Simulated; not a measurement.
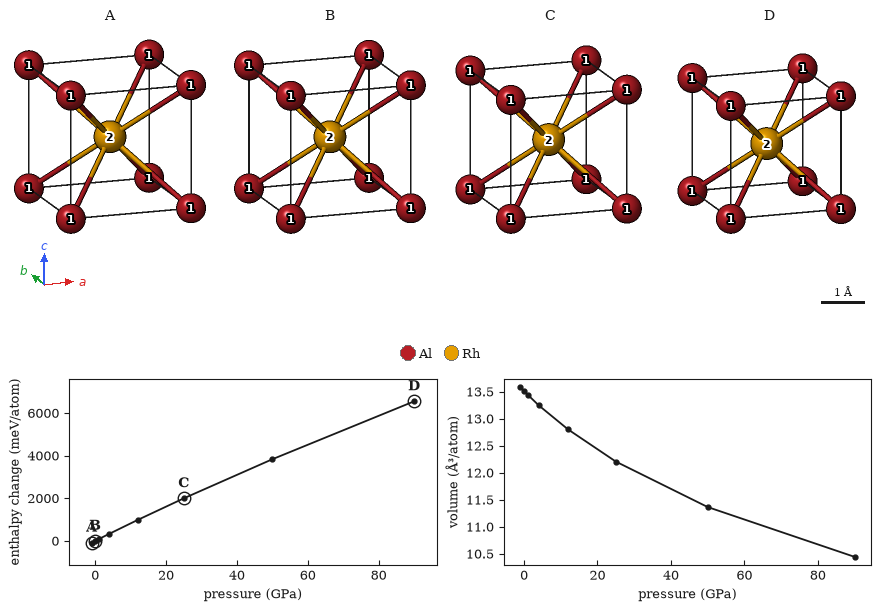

Members of a series of calculations on crystalline AlRh (set up in Pm-3m), marked on the first curve. Style: ball-and-stick. Shown: the cell of the calculation, slightly off an axis.

The calculation used DFT PBE, scalar-relativistic, plane waves, PAW. Set-up: plane-wave cutoff 420 eV; occupations gaussian; smearing width 0.1 eV; no spin polarisation. The k-mesh is chosen for each cell (14×14×14, 16×16×16).

Question: How does the crystal respond to pressure?

Answer: The structure is relaxed at several pressures. A (pressure −1.0 GPa): enthalpy change −84.5 meV/atom, volume 13.58 Å³ per atom. B (pressure 0.0 GPa): enthalpy change 0.0 meV/atom, volume 13.51 Å³ per atom. C (pressure 25.0 GPa): enthalpy change 1997 meV/atom, volume 12.21 Å³ per atom. D (pressure 90.0 GPa): enthalpy change 6549 meV/atom, volume 10.44 Å³ per atom. The rest compares A with D. The volume changes by −23.1 %, with a = b = c 3.006 → 2.754 Å (−8.4 %). Among the bonded contacts that change: Al–Rh 2.603 → 2.385 Å.

Time and hardware: 8 of the runs behind this (inputs of 2 atoms) took 1.1 to 11 s of wall time each (median 8.3 s), on 1 to 4 threads of AMD EPYC 9R45 (Zen 5), where recorded. Of these: PBE cell relaxation, 1.1 s on 4 threads. Some hosts were shared with other jobs. The program was a development build.
